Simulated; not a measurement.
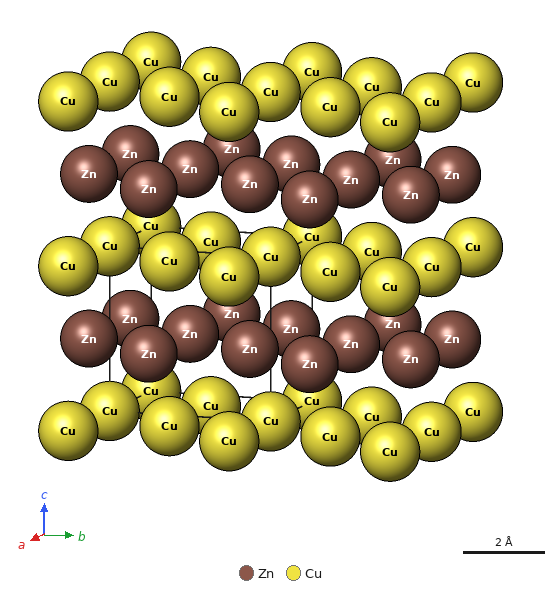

The starting point is a symmetric starting cell of ZnCu. Style: spheres-only. Shown: the conventional cell (2 times the calculation's cell), repeated 2 × 2 × 2 with one cell outlined, slightly off an axis. Lengths and directions refer to the drawn axes.

All numbers below come from DFT PBEsol, scalar-relativistic, plane waves, PAW. Set-up: plane-wave cutoff 420 eV; k-point mesh 18 × 18 × 10; occupations gaussian; smearing width 0.1 eV; no spin polarisation.

Change: The cell is strained by +7.2 % along b, +5.5 % along a, +0.4 % along c (volume +13.5 %), the atoms keeping their fractional coordinates. No relaxation follows. The starting cell wasn't computed here and needn't be at equilibrium, so the pressure needn't be due to the change alone.

What is the effect?

Among the bonded contacts that change: Cu–Cu 2.591 → 2.764 Å, Zn–Zn 2.591 → 2.764 Å, Zn–Zn 2.976 → 3.140 Å, Cu–Cu 2.976 → 3.140 Å. The space group stays Cmmm (No. 65). The pressure is −15.0 GPa (not all of it need come from the change, since the unchanged cell can be under pressure at this level too). The principal stresses (compression positive) are −12.7 GPa along c, −14.2 GPa along a, −18.1 GPa along b. All forces vanish by symmetry.

The changed structure in the same view:

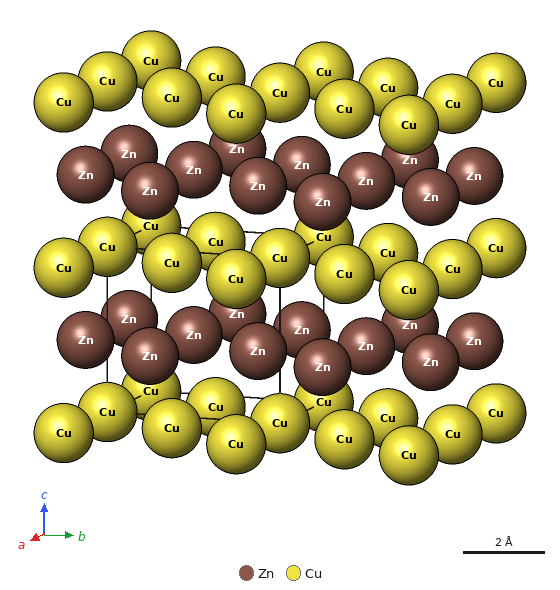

Timing: the PBEsol single point behind this (2 atoms in its input) took 27 s of wall time on one thread (processor not recorded). Command: `dft run input.yaml --threads 1 --pin off --max-ram 1331MiB --backend cpu --events-out ev --progress --plain --runs-dir out`. The program was a development build.
